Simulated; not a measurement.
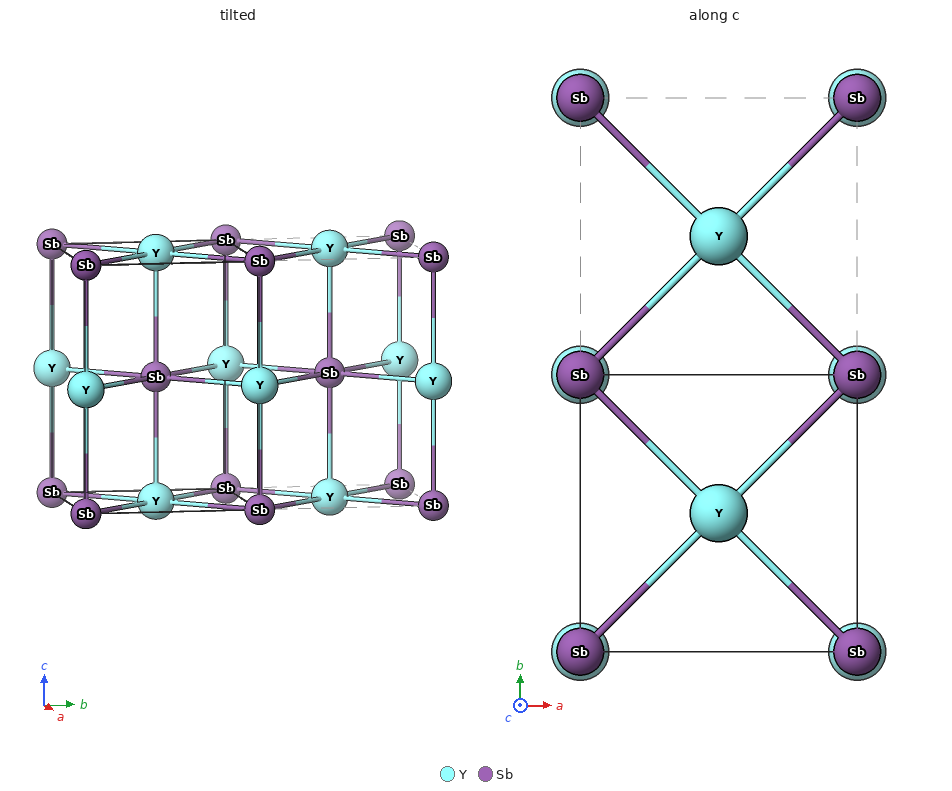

The figure gives a ball-and-stick picture of the atoms, viewed slightly off an axis and along the c axis. The drawing covers 1×2×1 cells, and the solid lines enclose one simulation cell.

The input file of the run:
```yaml
crystal:
  lattice:
    - [3.1021527127, 3.1021527127, 0.0]
    - [-3.1021527127, 3.1021527127, 0.0]
    - [0.0, 0.0, 6.2043054253]
  atoms:
    - { symbol: "Y", position: [0.5, 0.5, 0.0] }
    - { symbol: "Y", position: [0.0, 0.0, 0.5] }
    - { symbol: Sb, position: [0.0, 0.0, 0.0] }
    - { symbol: Sb, position: [0.5, 0.5, 0.5] }
basis:
  ecutwfc: 420
kpoints:
  mp_grid: { grid: [10, 10, 8] }
hamiltonian:
  xc: pbe
scf:
  occupations: { method: gaussian, width: 0.1 }
output:
  forces: true
  stress: true
  eigenvalues: true
```
Run as:
```sh
dft run input.yaml --threads 1 --pin off --max-ram 1331MiB --backend cpu --events-out ev --progress --plain --runs-dir out
```

Method: DFT PBE, scalar-relativistic, plane waves, PAW; wavefunction cutoff 420 eV, a 10×10×8 mesh of k-points, Gaussian smearing of 0.1 eV, no spin polarisation.

Question: Is the electronic structure metallic or gapped?

Answer: A metal: bands cross the Fermi level.

Question: Under what pressure is the structure?

Answer: The computed pressure is 0.0 GPa, close to zero.

The initial geometry was a structure as deposited in the Crystallography Open Database. Earlier steps of the study may have refined or changed the cell and positions. It was run through an electronic-structure code as a DFT input.

Timing: a run of the PBE single point behind this (4 atoms in its input) took 8.8 s on one thread (processor not recorded). The program was a development build.
